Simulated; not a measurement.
# Si₁₆C (cell with a defect): what the fields show

```cif
data_structure
_symmetry_space_group_name_H-M 'P 1'
_symmetry_Int_Tables_number 1
_cell_length_a 7.7353
_cell_length_b 7.7353
_cell_length_c 7.7353
_cell_angle_alpha 60.000
_cell_angle_beta 60.000
_cell_angle_gamma 60.000
_cell_volume 327.28
loop_
_atom_site_label
_atom_site_type_symbol
_atom_site_fract_x
_atom_site_fract_y
_atom_site_fract_z
_atom_site_occupancy
Si1 Si 0.12321 0.09863 0.10592 1
Si2 Si 0.14608 0.59731 0.11012 1
Si3 Si 0.67190 0.09853 0.10584 1
Si4 Si 0.62157 0.66383 0.09251 1
Si5 Si 0.14397 0.11211 0.59950 1
Si6 Si 0.13929 0.61483 0.60921 1
Si7 Si 0.61439 0.11180 0.65886 1
Si8 Si 0.63631 0.61485 0.60919 1
Si9 Si 0.25833 0.73260 0.23611 1
Si10 Si 0.27547 0.22288 0.22594 1
Si11 Si 0.77251 0.73252 0.23609 1
Si12 Si 0.68454 0.32062 0.30946 1
Si13 Si 0.26261 0.73805 0.73634 1
Si14 Si 0.24999 0.24109 0.73774 1
Si15 Si 0.76620 0.74417 0.72307 1
Si16 Si 0.77070 0.24111 0.73764 1
C1 C 0.84530 0.13115 0.17782 1
```

The calculation used DFT PBE, scalar-relativistic, plane waves, PAW.

In a PAW calculation such maps are meaningful between the atoms, not at the nuclei.

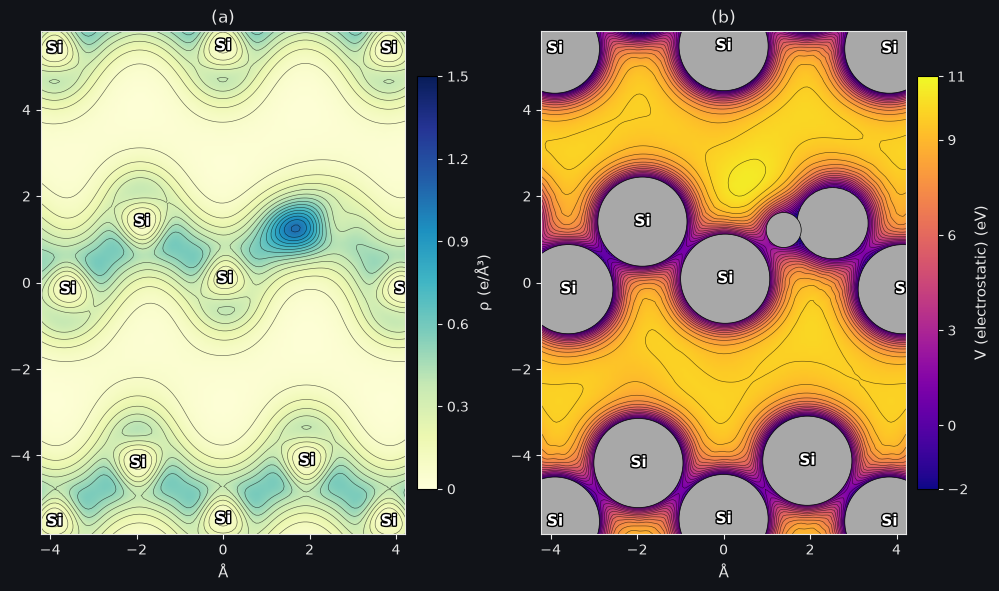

Figure 1. (a) valence pseudo-density; (b) electrostatic potential energy of an electron on the (11̄0) plane of the calculation cell. Grey discs cover the atomic cores in the potential map.

What do the fields say about this system?

- The plane passes through Si nuclei.
- Atoms just off the plane (Si, 0.6 Å away and C, 0.7 Å away) can leave unmarked features too.
- Si–Si (2.33 Å): ρ is about 0.59 e/Å³ halfway.
- Si–Si (2.36 Å): ρ is about 0.57 e/Å³ halfway.
- Between the atoms the lowest density in this plane is 0.02 e/Å³.
- Outside the cores the potential energy rises away from the atoms and is highest about 1.6 Å from the nearest atoms; its zero is arbitrary.

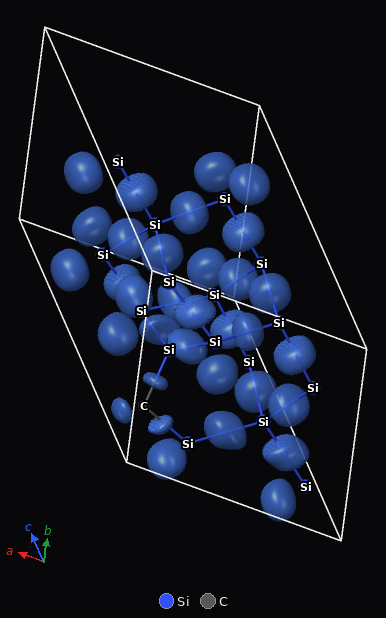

Figure 2. Isosurface of the ELF at 0.85 (blue), seen at an oblique angle. Core shells and regions of very low density are left out. Sticks mark near contacts.

What do the ELF domains correspond to?

The surface consists of three regions between bonded C–Si atoms (shared pairs) and 30 regions between bonded Si–Si atoms (shared pairs), counted in one cell of 17 atoms. Regions shared between cells count once.


Si–C (1.77 Å): the ELF peaks at about 0.90 between the atoms (a covalent bond). Si–Si (2.27 Å): the ELF peaks at about 0.95 between the atoms; localised, covalent bonding.

Run time: a run of the PBE relaxation behind this (17 atoms in its input) took 93 s on 2 threads of Intel Xeon at 2.7 GHz, with a peak memory of 0.68 GiB. Command: `dft run input.yaml --threads 2 --pin off --max-ram 5120MiB --backend cpu --events-out ev --progress --plain --runs-dir out`. The host was shared, and the program was a development build.
